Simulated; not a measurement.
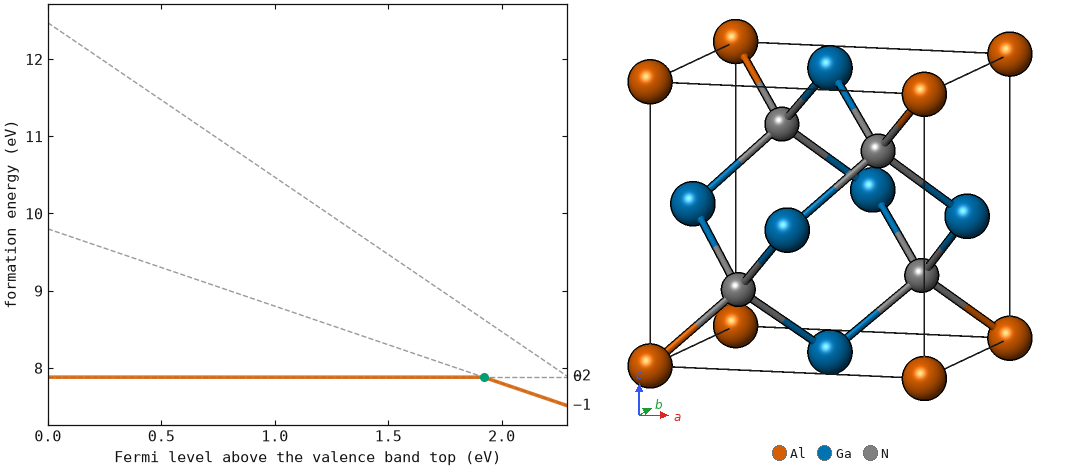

The plot gives the computed formation energy of each charge state against the Fermi level for substitution (removed N, added Ga) in AlGa₃N₄. The thick line follows the lowest charge state; the axis spans the host's computed gap. The cell is drawn beside the plot.

Cell as given: a = 4.468 Å, b = 4.468 Å, c = 4.468 Å, α = 90.00°, β = 90.00°, γ = 90.00°; 8 atoms.

Computed with an electronic-structure code: charge states of a point defect in a periodic supercell, each relaxed, energies over the elements' standard states with the Fermi level at the host's valence band top, point-charge and potential alignment terms added, no band filling term, levels over that top; plane waves with PAW datasets; energies extrapolated to zero smearing. Level: PBEsol, allowed.

host atoms in supercell 32; wave cutoff 420 eV; k mesh 2×2×2; occupations Gaussian; smearing width 0.01 eV; k shift (0.5, 0.5, 0.5) (mesh steps); start displacement 0 Å; defect kind substitution; removed element N; added element Ga; defect place (0.755, 0.755, 0.245) (fraction of the host cell vector); host gap 2.29 eV; static dielectric xx yy zz (9.92, 9.92, 9.92).

At which Fermi levels does the stable charge change?

Answer. The stable charge changes at 1.92 eV (0/−1) above the valence band top.

Which charge is stable in p-type, intrinsic and n-type conditions?

Answer. Of the charges run, the lowest is 0 at the valence band top, 0 at mid-gap and −1 at the conduction band bottom, 2.29 eV higher.

Limits of the calculation: a crossing between the sampled k points may be missed; charged cell in a neutralising background; coarse k mesh; potential alignment in doubt; small supercell; symmetry that the supercell leaves at the site kept.

Wall time of the runs with 32 atoms in the input: PBEsol single point, 6.8 s; PBEsol relaxation (3 runs), 30 to 87 s each. They ran on 4 threads of Arm Neoverse V1. Launch command: `dft run input.yaml --threads 4 --pin off --max-ram 10240MiB --backend cpu --events-out ev --progress --plain --runs-dir out`. The times give a sense of scale, and aren't a controlled comparison. The machines were shared, and the program was a development build.
